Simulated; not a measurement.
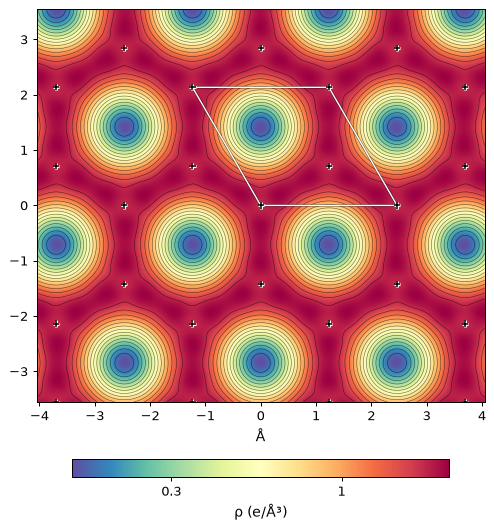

The valence electron density on a plane through atoms (crosses mark nuclei in the plane).

Theory: DFT PBE+D3(BJ), scalar-relativistic, plane waves, PAW.

Candidates:
A. C, a = 2.47 Å, b = 2.47 Å, c = 10.05 Å, α = 90.00°, β = 90.00°, γ = 120.00°. Space group R-3m.
B. WS2, a = 3.16 Å, b = 3.16 Å, c = 16.94 Å, α = 90.00°, β = 90.00°, γ = 120.00°. Space group P-6m2; a cell that goes back to a database of computed crystals (as listed there, or changed since), not necessarily the ambient phase.

Which candidate gave the map?

Candidate A: C on the (001) plane of the conventional cell, which holds C. C–C (1.42 Å): ρ is about 2 e/Å³ halfway.

Timing: of two timed runs behind this (PBE+D3(BJ) cell relaxation), the shorter took 11 s of wall time and the longer 23 s, on 1 to 4 threads of Intel Xeon 6975P-C (Granite Rapids) or Intel Xeon Platinum 8375C (Ice Lake). Shared hosts; development build.
